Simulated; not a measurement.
System: TiNi.

Input file:

```
crystal:
  lattice:
    - [2.9216477728, 0.0, 0.0]
    - [0.0, 4.160235144, 0.0]
    - [-0.6530569102, 0.0, 4.6835090658]
  atoms:
    - { symbol: Ni, position: [0.0387, 0.75, 0.1748], spin: 1.0 }
    - { symbol: Ni, position: [0.9613, 0.25, 0.8252], spin: 1.0 }
    - { symbol: Ti, position: [0.5887, 0.25, 0.2816], spin: 1.0 }
    - { symbol: Ti, position: [0.4113, 0.75, 0.7184], spin: 1.0 }
hamiltonian:
  xc: pbe
  pseudopotentials: { kind: paw }
magnetization:
  spin_polarized: true
kpoints:
  mp_grid: { grid: [9, 7, 6] }
scf:
  occupations: { method: fermi_dirac, width: 0.05 }
output:
  forces: true
  stress: true
  eigenvalues: true
  write_density: true
  write_potential: true
  elf: true
  volumetric_format: npy
```

Command:

```sh
dft run input.yaml --threads 2 --pin off --max-ram 5120MiB --backend cpu --events-out ev --progress --plain --runs-dir out
```

Below, planes, directions and counts refer to the conventional cell (a = 2.92 Å, b = 4.16 Å, c = 4.73 Å, α = 90.00°, β = 97.94°, γ = 90.00°).

Space group P2₁/m; computed pressure about −5 GPa in this cell; the program warned that a starting moment wasn't kept; spin-polarised, but the moments vanished.

These are results of an electronic-structure code, Kohn-Sham DFT of a periodic cell, PBE, built-in PAW, not measurements.

**Predict the valence pseudo-density and electron localisation function between the atoms.**

Ti–Ni (2.55 Å): the density is about 0.3 e/Å³ at the midpoint; the ELF is about 0.25 at the midpoint (no shared electron pair shows on this line).
Ti–Ni (2.63 Å): the density is about 0.27 e/Å³ at the midpoint; the ELF is about 0.30 at the midpoint (no shared electron pair shows on this line).

**Does the calculation make it a metal, or give it a gap?**

It has no gap at the Fermi level in this calculation.

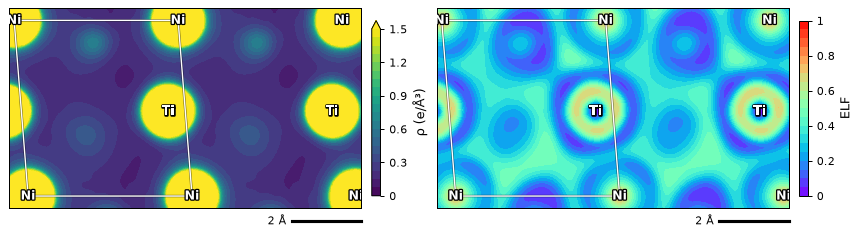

Computed valence pseudo-density and electron localisation function on the (110) plane of the conventional cell, in this order. Atoms just off the plane (Ti, 0.9 Å away) can leave unmarked features too.

Time and hardware: the PBE single point behind this (4 atoms in its input) took 12 s of wall time on 2 threads of Intel Xeon Platinum 8581C (Emerald Rapids), with a peak memory of 0.74 GiB. The host was shared, and the program was a development build.
